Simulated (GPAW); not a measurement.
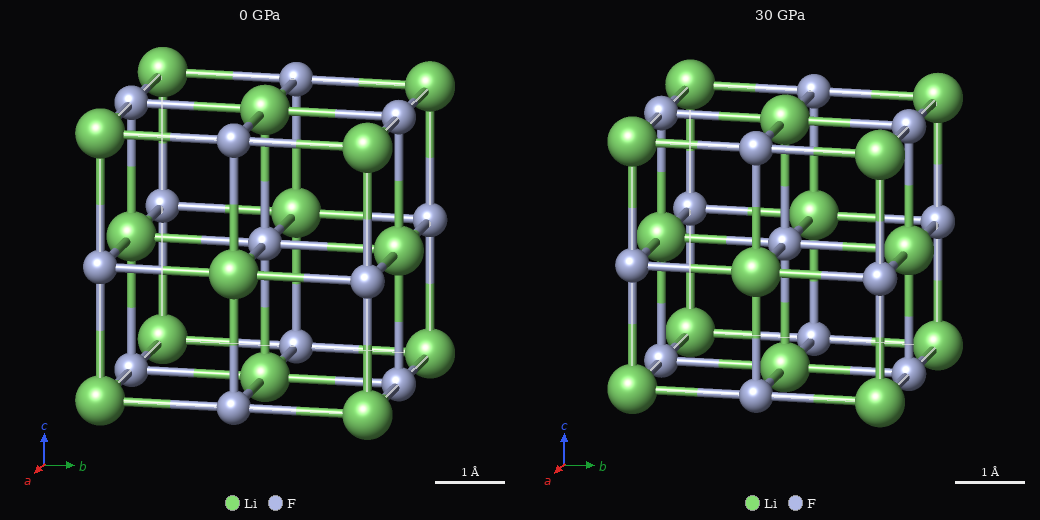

LiF, rock salt (NaCl type), space group Fm-3m (No. 225), relaxed (cell and atoms) under a series of hydrostatic pressures; the conventional cell is drawn at the lowest and the highest, to one scale (sticks follow a distance rule). The start was a structure as deposited in the Crystallography Open Database.

Alike in all runs: GPAW 26.7.0; functional PBEsol; potentials PAW data sets generated in the run's folder for this functional; cutoff 800 eV; k mesh 11 × 11 × 11 on the run's cell of 2 atoms; occupations fermi-dirac, width 0.05 eV; no spin polarisation; no spin-orbit coupling.

| pressure (GPa) | volume (Å³/atom) | a (Å) |
| --- | --- | --- |
| 0.1 | 7.886 | 3.981 |
| 4.9 | 7.470 | 3.910 |
| 9.7 | 7.146 | 3.852 |
| 20.0 | ? | ? |
| 29.9 | 6.270 | 3.688 |

What equation of state do the given rows imply, and what volume does it predict for the missing row?

Answer. The fit gives V0 = 7.90 Å³/atom, B0 = 79 GPa and B0′ = 4.3, which puts the volume at 20.0 GPa at 6.63 Å³/atom. The run gave volume 6.635 Å³/atom; a 3.758 Å.

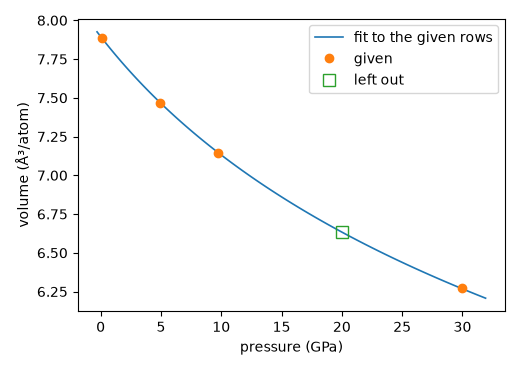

Volume against pressure, with the fit. The structure was kept in its own symmetry, so a change to another phase within this range wouldn't be seen. The gaps aren't listed, since this mesh can miss the band edges.

Caveat: the data sets keep Ga 3d, Li 1s and Be 1s frozen, and some such compounds lay over 1.5 % in volume off other programs; later steps reuse the first step's grids.

Timing: 5 timed runs behind this (PBEsol cell relaxation; inputs of 2 atoms) took 38 to 65 s of wall time each (median 52 s), on one thread of Intel Xeon Platinum 8259CL (Skylake/Cascade Lake). The hosts were shared with other jobs.
